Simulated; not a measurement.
**Geometry relaxation, with input and output: MgGa₈N₈ (charge +2) (part 2 of 2)**

Continued. System: MgGa₈N₈ (defect cell, 17 atoms in the cell, total charge +2). Method: DFT PBE, scalar-relativistic, plane waves, PAW, no spin polarisation; cutoff 420 eV, 3×3×3 k-mesh, Gaussian smearing of 0.02 eV. The structure derives from a Materials Project entry. It belongs to a series of runs on one base structure; here: Mg interstitial, charge +2, atoms relaxed.

Geometry of the input (Å; fractional positions):
```
4.5485  0.0000  4.5485
0.0000  -4.5485  4.5485
4.5485  -4.5485  0.0000
Ga 0.0000  0.5000  0.5000
Ga -0.0000  0.0000  0.5000
Ga 0.5000  0.5000  0.5000
Ga 0.5000  0.0000  0.5000
Ga -0.0000  0.5000  1.0000
Ga -0.0000  0.0000  1.0000
Ga 0.5000  0.5000  1.0000
Ga 0.5000  -0.0000  1.0000
N  0.1250  0.6250  0.1250
N  0.1250  0.1250  0.1250
N  0.6250  0.6250  0.1250
N  0.6250  0.1250  0.1250
N  0.1250  0.6250  0.6250
N  0.1250  0.1250  0.6250
N  0.6250  0.6250  0.6250
N  0.6250  0.1250  0.6250
Mg 0.3938  0.8700  0.8771
```

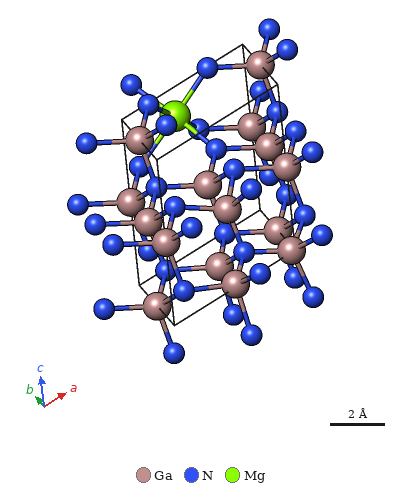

Figure 1. The geometry at step 3 of the log (ball-and-stick view of the cell of the calculation, seen slightly off an axis; bonded neighbours outside the cell are drawn too).

### Log, continued
```
SCF iter   1: F=—  HF=-35284.861816 eV  |F-HF|=—  |Δ(HF+E_count)|=         —  Δρ=2.38e-5  dr2=1.52e-6  ethr=9.98e-10  ⟨swp⟩=1.0  Hψ=3108  notcnv=0
preconditioner: auto → Resta (q_TF=auto, 2.633 Å⁻¹)  ε∞=4.9  [insulator: Δε(μ)=1.381 eV  Ē_g=16.419 eV  σ=0.020 eV  W_gap=1.00  n_scr=58 (ndim 8)  ℏωp=32.5 eV  f_vac=0.004  D(μ)=0.00/eV (n_scr^D=0)  ε∞_Penn≈4.9]
SCF iter   2: F=—  HF=-35284.861810 eV  |F-HF|=—  |Δ(HF+E_count)|=   5.81e-6  Δρ=1.18e-5  dr2=4.63e-7  ethr=9.98e-10  ⟨swp⟩=2.0  Hψ=2180  notcnv=0
SCF iter   3: F=—  HF=-35284.861810 eV  |F-HF|=—  |Δ(HF+E_count)|=   4.29e-8  Δρ=7.75e-6  dr2=2.30e-7  ethr=3.05e-10  ⟨swp⟩=3.0  Hψ=2312  notcnv=0
SCF iter   4: F=-35284.861810 eV  HF=-35284.861810 eV  |F-HF|=3.70e-9  |Δ(HF+E_count)|=   1.81e-8  Δρ=1.68e-6  dr2=5.73e-9  ethr=6.58e-11  ⟨swp⟩=7.0  Hψ=8527  notcnv=0
SCF 6 converged in 4 iterations: F = -35284.861810 eV  dr2 = 5.73e-9
relax step   6: F+E_penalty+E_count = -35284.86181032 eV  Δ(F+E_penalty+E_count) = -1.246e-6 eV  max|allowed force component| = 5.404e-3 eV/Å  Δτ_max = 0.0000 Å  (4 SCF iters, accepted)
SCF converged after 4 iterations
Free energy (F): -35284.861810 eV
Harris-Foulkes:  -35284.861810 eV  (|F-HF|=3.70e-9)
Internal energy: -35284.861810 eV  (E = F + TS)
E sigma→0 (E₀):  -35284.861810 eV
Fermi energy:    10.832585 eV
--- Per-component energies (eV) ---
  E_band       = -303.643517
  E_kinetic    = 2032.629570
  E_local      = -16998.499440  (includes V_loc(G=0)·N_el)
  E_nonlocal   = 3882.268151
  E_hartree    = 7693.550728
  E_xc         = -1044.389763
  E_vxc        = -1091.105136  (∫ρ·V_xc dr)
  E_paw        = -17248.267424  (= ΣΔE_a)
  E_vpaw       = -3516.037574  (= ΣTr[D̂ρ^β])
  E_aug_tail   = -0.000179  (compensation charges beyond the density's cutoff)
  E_ewald      = -13602.153453
  E_smearing   = -0.000000  (= −TS)
  E_closure    = 0.000000  (closes the sum)
  E_deformation_potential = 37.540942  (in the stress; not in F)
  Σ components = -35284.861810   (vs F -35284.861810, Δ=0.00e0)
--- Forces (eV/Å), atoms counted from 1 ---
  atom   1  Ga     0.00150292     0.00044075     0.00093805
  atom   2  Ga     0.00129134    -0.00010370     0.00134178
  atom   3  Ga     0.00187008     0.00122170     0.00167091
  atom   4  Ga     0.00147228     0.00335756     0.00122805
  atom   5  Ga     0.00176749    -0.00025778     0.00053566
  atom   6  Ga    -0.00177389    -0.00142108    -0.00267173
  atom   7  Ga     0.00014558     0.00290987     0.00086606
  atom   8  Ga     0.00018773     0.00152752     0.00091984
  atom   9  N     -0.00077542    -0.00095805     0.00243657
  atom  10  N     -0.00096104     0.00115252    -0.00088672
  atom  11  N     -0.00018303    -0.00004238    -0.00014643
  atom  12  N     -0.00023546    -0.00183082    -0.00047026
  atom  13  N     -0.00105527    -0.00010455    -0.00080535
  atom  14  N      0.00269056    -0.00084365    -0.00059130
  atom  15  N     -0.00019756    -0.00257168     0.00012237
  atom  16  N     -0.00036463     0.00006527    -0.00084670
  atom  17  Mg    -0.00540506    -0.00254676    -0.00365604
  max |Σ_I F_I| component: 2.34e-5 eV/Å
--- Band table (eV; the first three rows and the last of 14) ---
  k-point 0: bands = ["-64.6866", "-31.4666", "-31.4665", "-31.4653", "-7.3103", "-5.2170", "-4.7348", "-4.7345", "-4.7343", "-4.6542", "-4.6540", "-4.3139", "-4.0857", "-4.0854", "-4.0853", "-3.7106", "-3.7094", "-3.7091", "-3.6519", "-3.6506", "-3.6502", "-3.6202", "-3.6201", "-3.5890", "-3.5885", "-3.5884", "-3.2135", "-3.2133", "-3.2131", "-3.1230", "-3.1229", "-2.7433", "-2.7432", "-2.7431", "-2.6331", "-2.6329", "-2.6328", "-2.6056", "-2.6055", "-2.6055", "-2.5474", "-2.5474", "-2.4867", "-2.4865", "-2.4864", "-2.3334", "-1.7722", "-1.7720", "-1.7718", "-1.3667", "-1.3666", "-1.0481", "2.7021", "2.7057", "2.7062", "3.2997", "4.1995", "4.1995", "4.1998", "6.6983", "6.6993", "6.6994", "7.6887", "7.6890", "7.6907", "8.8633", "8.8645", "8.8646", "9.0166", "9.0166", "9.3164", "9.3169", "9.3189", "10.1416", "10.1419", "10.1420", "11.5230", "13.1645", "13.1653", "13.9194", "14.2463", "14.2479", "14.2483", "14.6603", "16.1669", "16.1691", "16.1698", "18.4569", "18.4582", "18.4585", "19.4139", "19.4163", "19.4174"]
  k-point 1: bands = ["-64.6866", "-31.4666", "-31.4665", "-31.4653", "-7.2657", "-5.0364", "-4.7773", "-4.7059", "-4.7059", "-4.6319", "-4.6308", "-4.3241", "-4.0786", "-4.0780", "-4.0770", "-3.7474", "-3.7455", "-3.7243", "-3.6872", "-3.6857", "-3.6486", "-3.6211", "-3.6200", "-3.5982", "-3.5963", "-3.5857", "-3.3320", "-3.2268", "-3.2265", "-3.0899", "-3.0897", "-2.7299", "-2.7234", "-2.7233", "-2.6635", "-2.6633", "-2.6473", "-2.6415", "-2.5998", "-2.5997", "-2.5580", "-2.5580", "-2.5214", "-2.5212", "-2.4869", "-2.4601", "-2.1223", "-1.7143", "-1.7142", "-1.5025", "-1.5021", "-1.1514", "3.2029", "3.2063", "3.5770", "4.2529", "4.5826", "4.5831", "4.7386", "6.0878", "6.5515", "6.5518", "7.3967", "7.3979", "7.5124", "7.9280", "7.9293", "8.0268", "8.1861", "8.5631", "8.5639", "8.8812", "9.2735", "9.2756", "9.9132", "9.9137", "13.1006", "14.1065", "14.2752", "14.2764", "14.9400", "15.4013", "15.4022", "15.7349", "16.9060", "16.9527", "16.9540", "17.3676", "17.3681", "17.8490", "18.7320", "18.8850", "19.5889"]
  k-point 2: bands = ["-64.6866", "-31.4666", "-31.4665", "-31.4653", "-7.2657", "-5.0364", "-4.7773", "-4.7061", "-4.7058", "-4.6317", "-4.6309", "-4.3240", "-4.0785", "-4.0780", "-4.0772", "-3.7475", "-3.7458", "-3.7241", "-3.6873", "-3.6859", "-3.6483", "-3.6214", "-3.6204", "-3.5979", "-3.5961", "-3.5857", "-3.3320", "-3.2268", "-3.2264", "-3.0899", "-3.0898", "-2.7299", "-2.7234", "-2.7233", "-2.6635", "-2.6633", "-2.6473", "-2.6415", "-2.5998", "-2.5997", "-2.5580", "-2.5580", "-2.5215", "-2.5212", "-2.4869", "-2.4601", "-2.1223", "-1.7144", "-1.7141", "-1.5025", "-1.5022", "-1.1513", "3.2025", "3.2062", "3.5771", "4.2528", "4.5825", "4.5830", "4.7387", "6.0881", "6.5517", "6.5521", "7.3966", "7.3977", "7.5127", "7.9281", "7.9292", "8.0266", "8.1862", "8.5631", "8.5637", "8.8809", "9.2736", "9.2756", "9.9133", "9.9136", "13.1006", "14.1068", "14.2750", "14.2770", "14.9395", "15.4012", "15.4021", "15.7352", "16.9061", "16.9524", "16.9538", "17.3676", "17.3681", "17.8487", "18.7321", "18.8854", "19.5887"]
  k-point 13: bands = ["-64.6866", "-31.4666", "-31.4665", "-31.4653", "-7.2368", "-4.8523", "-4.7734", "-4.7226", "-4.6804", "-4.6444", "-4.6184", "-4.3421", "-4.1138", "-4.0716", "-4.0318", "-3.7615", "-3.7573", "-3.7375", "-3.7296", "-3.6851", "-3.6627", "-3.6243", "-3.6229", "-3.6095", "-3.5916", "-3.5886", "-3.3381", "-3.2818", "-3.2232", "-3.0734", "-3.0727", "-2.7734", "-2.7101", "-2.6914", "-2.6741", "-2.6700", "-2.6631", "-2.6461", "-2.6198", "-2.5854", "-2.5751", "-2.5749", "-2.5310", "-2.5268", "-2.5109", "-2.4791", "-2.4035", "-1.9712", "-1.8885", "-1.4870", "-1.2994", "-1.0557", "3.6166", "3.7251", "4.2647", "4.7156", "4.9419", "4.9493", "5.5963", "5.9107", "6.2019", "6.2716", "6.4883", "6.8173", "6.9903", "7.5335", "7.6286", "8.0113", "8.0932", "8.3457", "8.4034", "8.7901", "8.8058", "8.8430", "8.8814", "9.7528", "14.4695", "14.7269", "14.8275", "15.6062", "15.6158", "16.0220", "16.3922", "16.8264", "16.9353", "16.9876", "17.1588", "17.2181", "17.3906", "17.7063", "18.0909", "18.4811", "19.1338"]
--- Relaxed structure (6 steps of the walk, 6 accepted, 0 SCFs on fresh bases) ---
  F+E_penalty+E_count = -35284.86181032 eV   max|allowed force component| = 5.404e-3 eV/Å
  atoms:
    - { symbol: Ga, position: [0.002746205432133886, 0.5015938248883529, 0.5019536699286378] }
    - { symbol: Ga, position: [0.0027717891800947865, -0.005693433865345276, 0.5019504490369333] }
    - { symbol: Ga, position: [0.49551464510033805, 0.5015742735275408, 0.501977507153559] }
    - { symbol: Ga, position: [0.5122900076428543, 0.011288890285021502, 0.4658112643712821] }
    - { symbol: Ga, position: [0.002795469025170527, 0.50157009112558, 0.9946818514022402] }
    - { symbol: Ga, position: [-0.03275169934878823, 0.011024636922992341, 1.0113668047582443] }
    - { symbol: Ga, position: [0.5123733629527933, 0.4653013160547652, 1.0116989433710313] }
    - { symbol: Ga, position: [0.5124264621613375, 0.011279783624807083, 1.011685657893644] }
    - { symbol: N, position: [0.13098781312908173, 0.6294547371534258, 0.12028874000904627] }
    - { symbol: N, position: [0.131026280728317, 0.1198873388538707, 0.12028013215071653] }
    - { symbol: N, position: [0.6211739859987299, 0.6295880869271678, 0.12030445920000632] }
    - { symbol: N, position: [0.6264937218047557, 0.12456121606906473, 0.12506488402693527] }
    - { symbol: N, position: [0.1259778304552806, 0.6247525687905848, 0.6251343464768756] }
    - { symbol: N, position: [0.13094615159729578, 0.11991205555656143, 0.6298594327930784] }
    - { symbol: N, position: [0.6211476766419128, 0.6295727282547556, 0.630011831245463] }
    - { symbol: N, position: [0.6211590159001149, 0.11989819216213071, 0.6300214242817546] }
    - { symbol: Mg, position: [0.3767023952985773, 0.8744803758687238, 0.875036665000553] }
```

### Trajectory as extended XYZ (Å, eV, eV/Å), 6 frames, from step=1 to step=6
```
17
Lattice="4.5485 0.0000 4.5485 0.0000 -4.5485 4.5485 4.5485 -4.5485 0.0000" Properties=species:S:1:pos:R:3:forces:R:3 step=1 energy=-35281.03248
Ga    2.2742   -4.5485    2.2742    0.5686  -0.4279   0.5285
Ga    2.2742   -2.2742    0.0000    0.6292   0.5275  -0.4242
Ga    4.5485   -4.5485    4.5485   -0.5183  -0.6252  -0.5615
Ga    4.5485   -2.2742    2.2742   -5.7430   5.1834   4.9264
Ga    4.5485   -6.8227    2.2742   -0.4207   0.5674   0.6290
Ga    4.5485   -4.5485    0.0000   -4.4109  -4.0676  -4.2762
Ga    6.8227   -6.8227    4.5485    5.3645   5.8305  -6.2639
Ga    6.8227   -4.5485    2.2742    6.4842  -7.2070   6.6988
N     1.1371   -3.4114    3.4114    0.0572  -0.0027   0.9161
N     1.1371   -1.1371    1.1371    0.0567   0.9285   0.0324
N     3.4114   -3.4114    5.6856   -0.8417   0.0111   0.0447
N     3.4114   -1.1371    3.4114    0.0006  -0.0036   0.0001
N     3.4114   -5.6856    3.4114   -0.0080  -0.0015  -0.0054
N     3.4114   -3.4114    1.1371    0.8987  -0.0001   0.0354
N     5.6856   -5.6856    5.6856    0.0690  -0.9199   0.0500
N     5.6856   -3.4114    3.4114    0.0671   0.0141  -0.8869
Mg    5.7807   -7.9470    5.7485   -2.2530   0.1930  -1.4434
17
Lattice="4.5485 0.0000 4.5485 0.0000 -4.5485 4.5485 4.5485 -4.5485 0.0000" Properties=species:S:1:pos:R:3:forces:R:3 step=2 energy=-35284.72878
Ga    2.2834   -4.5576    2.2829    0.2040  -0.2429   0.2095
Ga    2.2843   -2.2661   -0.0082    0.1978   0.2112  -0.2479
Ga    4.5400   -4.5604    4.5386   -0.2239  -0.2013  -0.2132
Ga    4.4495   -2.1864    2.3575   -0.8056   0.6961   0.6235
Ga    4.5410   -6.8140    2.2844   -0.2527   0.2056   0.1976
Ga    4.4708   -4.6186   -0.0745   -0.6247  -0.5185  -0.5843
Ga    6.9081   -6.7297    4.4475    0.7964   0.9264  -1.0013
Ga    6.9150   -4.6515    2.3695    1.2384  -1.3936   1.2979
N     1.1405   -3.4095    3.4429    0.0391   0.0239   0.2512
N     1.1404   -1.1040    1.1399    0.0493   0.2245   0.0429
N     3.3729   -3.4124    5.6851   -0.0496  -0.0070   0.0244
N     3.4260   -1.1299    3.4226    0.0664   0.0169   0.0461
N     3.4108   -5.6867    3.4107    0.0032  -0.0020   0.0014
N     3.4411   -3.4096    1.1400    0.2615   0.0176   0.0264
N     5.6861   -5.7236    5.6855    0.0256  -0.1709   0.0058
N     5.6857   -3.4124    3.3729    0.0372  -0.0138  -0.1086
Mg    5.7637   -7.9531    5.7360   -0.9625   0.2279  -0.5714
17
Lattice="4.5485 0.0000 4.5485 0.0000 -4.5485 4.5485 4.5485 -4.5485 0.0000" Properties=species:S:1:pos:R:3:forces:R:3 step=3 energy=-35284.85110
Ga    2.2884   -4.5655    2.2892   -0.0146  -0.0291   0.0030
Ga    2.2887   -2.2579   -0.0179   -0.0453   0.0052  -0.0337
Ga    4.5301   -4.5660    4.5302   -0.0155   0.0404   0.0053
Ga    4.4363   -2.1751    2.3672   -0.0127  -0.0089  -0.0034
Ga    4.5303   -6.8062    2.2897   -0.0377  -0.0117  -0.0446
Ga    4.4607   -4.6261   -0.0837    0.0126   0.0086   0.0147
Ga    6.9220   -6.7132    4.4299    0.0049   0.0033  -0.0233
Ga    6.9390   -4.6778    2.3946   -0.0214  -0.0024  -0.0180
N     1.1413   -3.4055    3.4494    0.0234   0.0117   0.0867
N     1.1448   -1.0938    1.1453    0.0239   0.0262   0.0187
N     3.3622   -3.4150    5.6874    0.1157   0.0032   0.0119
N     3.4405   -1.1334    3.4310    0.1169  -0.0099   0.0713
N     3.4090   -5.6861    3.4097   -0.0033   0.0015  -0.0017
N     3.4459   -3.4074    1.1401    0.1141   0.0107   0.0171
N     5.6853   -5.7292    5.6822    0.0182  -0.0223   0.0107
N     5.6887   -3.4169    3.3638    0.0185   0.0025   0.0592
Mg    5.7462   -7.9504    5.7252   -0.2977  -0.0292  -0.1739
17
Lattice="4.5485 0.0000 4.5485 0.0000 -4.5485 4.5485 4.5485 -4.5485 0.0000" Properties=species:S:1:pos:R:3:forces:R:3 step=4 energy=-35284.85451
Ga    2.2881   -4.5661    2.2894   -0.0113  -0.0176  -0.0026
Ga    2.2877   -2.2576   -0.0186   -0.0220  -0.0009  -0.0205
Ga    4.5299   -4.5650    4.5306   -0.0066   0.0175   0.0038
Ga    4.4362   -2.1752    2.3677    0.0187  -0.0086  -0.0006
Ga    4.5294   -6.8063    2.2888   -0.0230  -0.0088  -0.0212
Ga    4.4607   -4.6268   -0.0838   -0.0018  -0.0114  -0.0050
Ga    6.9230   -6.7131    4.4295   -0.0079  -0.0210   0.0280
Ga    6.9391   -4.6779    2.3945   -0.0331   0.0470  -0.0383
N     1.1419   -3.4048    3.4517    0.0177   0.0051   0.0457
N     1.1453   -1.0930    1.1461    0.0188   0.0092   0.0137
N     3.3638   -3.4149    5.6876    0.0806   0.0001   0.0105
N     3.4430   -1.1334    3.4322    0.0421   0.0020   0.0245
N     3.4089   -5.6859    3.4098    0.0004   0.0008   0.0006
N     3.4487   -3.4069    1.1404    0.0656   0.0046   0.0122
N     5.6856   -5.7304    5.6821    0.0151  -0.0008   0.0089
N     5.6890   -3.4171    3.3645    0.0162  -0.0003   0.0461
Mg    5.7390   -7.9513    5.7207   -0.1690  -0.0168  -0.1058
17
Lattice="4.5485 0.0000 4.5485 0.0000 -4.5485 4.5485 4.5485 -4.5485 0.0000" Properties=species:S:1:pos:R:3:forces:R:3 step=5 energy=-35284.86181
Ga    2.2956   -4.5646    2.2940    0.0015   0.0003   0.0010
Ga    2.2957   -2.2572   -0.0133    0.0012  -0.0001   0.0012
Ga    4.5371   -4.5646    4.5352    0.0018   0.0014   0.0017
Ga    4.4489   -2.1701    2.3815    0.0015   0.0034   0.0013
Ga    4.5370   -6.8057    2.2941    0.0016  -0.0003   0.0004
Ga    4.4512   -4.6503   -0.0988   -0.0017  -0.0015  -0.0027
Ga    6.9322   -6.7181    4.4469    0.0003   0.0029   0.0009
Ga    6.9324   -4.6529    2.3821    0.0003   0.0016   0.0010
N     1.1429   -3.4102    3.4589   -0.0007  -0.0009   0.0025
N     1.1431   -1.0924    1.1413   -0.0009   0.0012  -0.0008
N     3.3726   -3.4109    5.6891   -0.0002   0.0000  -0.0001
N     3.4184   -1.1354    3.4162   -0.0006  -0.0019  -0.0007
N     3.4164   -5.6851    3.4147   -0.0011  -0.0001  -0.0008
N     3.4605   -3.4103    1.1410    0.0028  -0.0008  -0.0006
N     5.6909   -5.7292    5.6889   -0.0002  -0.0026   0.0001
N     5.6910   -3.4110    3.3707   -0.0003   0.0001  -0.0009
Mg    5.6935   -7.9576    5.6910   -0.0058  -0.0026  -0.0039
17
Lattice="4.5485 0.0000 4.5485 0.0000 -4.5485 4.5485 4.5485 -4.5485 0.0000" Properties=species:S:1:pos:R:3:forces:R:3 step=6 energy=-35284.86181
Ga    2.2956   -4.5646    2.2940    0.0015   0.0004   0.0009
Ga    2.2957   -2.2572   -0.0133    0.0013  -0.0001   0.0013
Ga    4.5371   -4.5646    4.5352    0.0019   0.0012   0.0017
Ga    4.4489   -2.1701    2.3815    0.0015   0.0034   0.0012
Ga    4.5370   -6.8057    2.2941    0.0018  -0.0003   0.0005
Ga    4.4512   -4.6503   -0.0988   -0.0018  -0.0014  -0.0027
Ga    6.9322   -6.7181    4.4469    0.0001   0.0029   0.0009
Ga    6.9324   -4.6529    2.3821    0.0002   0.0015   0.0009
N     1.1429   -3.4102    3.4589   -0.0008  -0.0010   0.0024
N     1.1431   -1.0924    1.1413   -0.0010   0.0012  -0.0009
N     3.3726   -3.4109    5.6891   -0.0002   0.0000  -0.0001
N     3.4184   -1.1354    3.4162   -0.0002  -0.0018  -0.0005
N     3.4164   -5.6851    3.4147   -0.0011  -0.0001  -0.0008
N     3.4605   -3.4103    1.1410    0.0027  -0.0008  -0.0006
N     5.6909   -5.7292    5.6889   -0.0002  -0.0026   0.0001
N     5.6910   -3.4110    3.3707   -0.0004   0.0001  -0.0008
Mg    5.6935   -7.9576    5.6910   -0.0054  -0.0025  -0.0037
```

### Key numbers

| quantity | value |
| --- | --- |
| outcome | converged |
| electrons treated | 152 |
| free energy | −35284.8618 eV |
| Fermi energy | 10.833 eV |
| gap on the k-point mesh | 1.38 eV |
| final volume | 188.20 Å³ |
| largest force (length of the vector) at the end | 0.007 eV/Å |
| hardware | 4 threads of Arm Neoverse V2, 24 GiB of memory available, shared host |
| wall time | 50 s (CPU time 3.3 min) |
| peak memory | 0.78 GiB |
